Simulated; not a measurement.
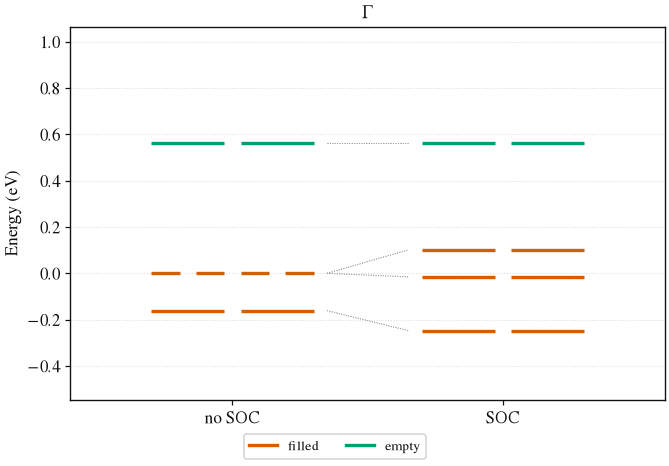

Levels at Γ, each bar one state with spin counted. Zero is the valence top without spin-orbit coupling, and the two sets are aligned on the mean of the six top valence states at Γ.

System: Cd2SeS, space group P3m1 (No. 156), 4 atoms in the cell; a = 4.298 Å, c = 7.008 Å (hexagonal axes). Run without spin-orbit coupling: PBEsol, built-in PAW, 7×7×4 k mesh, 420 eV cutoff, Fermi-Dirac smearing of 0.05 eV. Run with it: PBEsol, built-in PAW, 7×7×4 k mesh, 420 eV cutoff, Fermi-Dirac smearing of 0.05 eV. Neither carries moments.

### How does spin-orbit coupling change the valence top at Γ?

Without it a twofold level lies 0.161 eV above a single one. The coupling mixes them into three pairs, the lower two 0.116 and 0.348 eV under the top one.

### What happens to the direct gaps?

The vertical gap goes from 0.56 to 0.46 eV at Γ.

The PAW data sets were made with another functional. LDA, GGA and most meta-GGA functionals understate gaps. The cell comes from a database of computed structures, and whether it is the stable form of this composition wasn't checked.

Wall times with 4 atoms in the input: PBEsol band structure, 26 s on 2 threads of Arm Neoverse V2; PBEsol band structure with spin-orbit coupling, 2.5 min on 2 threads of Arm Neoverse V1. Each time covers all that its run computed. The hosts were shared, so the times are rough. The program was a development build.
